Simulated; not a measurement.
## Single-point calculation, with input and output: NbC

The run: single-point calculation of NbC (Fm-3m, 2 atoms in the cell). Method and program: DFT, PBE, plane waves, PAW.

The structure derives from an entry of the Crystallography Open Database.

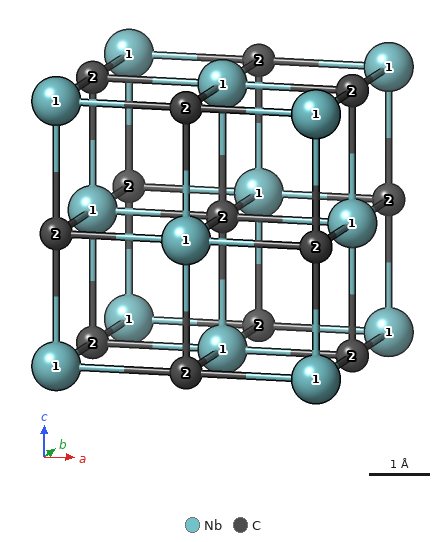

Figure 1. The input geometry (ball-and-stick view of the cell 4 times as large as that of the calculation, set on its symmetry axes, seen slightly off an axis; atoms are numbered from 1 in the order of the input). Near neighbours in the crystal (not all of them lie inside the picture): Nb has 6 C at 2.26 Å; C has 6 Nb at 2.26 Å.

**Input**
```yaml
crystal:
  lattice:
    - [0.0, 2.2647480323, 2.2647480323]
    - [2.2647480323, 0.0, 2.2647480323]
    - [2.2647480323, 2.2647480323, 0.0]
  atoms:
    - { symbol: Nb, position: [0.0, 0.0, 0.0] }
    - { symbol: C, position: [0.5, 0.5, 0.5] }
basis:
  ecutwfc: 420
kpoints:
  mp_grid: { grid: [16, 16, 16] }
hamiltonian:
  xc: pbe
scf:
  max_iter: 50
output:
  forces: true
  eigenvalues: true
  stress: true
```

Run as:
```bash
dft run input.yaml --threads 1 --pin off --max-ram 2560MiB --backend cpu --events-out ev --progress --plain --runs-dir out
```

**Output**
```
Error: YAML parse error: `scf.occupations.method` is required: fixed only where the cell keeps a band gap throughout the run, explicit beside scf.occupations.values (under evaluate: without them), else a smearing such as fermi_dirac (scf.occupations.width is optional; its entry in the input reference gives the default)
```

**What the run reported**

- outcome: refused by the program
- space group (tolerance 0.01 Å): Fm-3m (225)
- hardware: 1 thread of Arm Neoverse V1, 24 GiB of memory available, shared host

**Diagnosis**

This input holds a deliberate fault: no occupation method (`scf.occupations`). The program refused the input: “YAML parse error: `scf.occupations.method` is required: fixed only where the cell keeps a band gap throughout the run, explicit beside scf.occupations.values (under evaluate: without them), else a smearing such as fermi_dirac (scf.occupations.width is optional; its entry in the input reference gives the default)”

Time and hardware: the run behind this (2 atoms in its input) lasted 0.01 s of wall time on one thread of Arm Neoverse V1. The machine was shared, so the time is rough. The program was a development build.
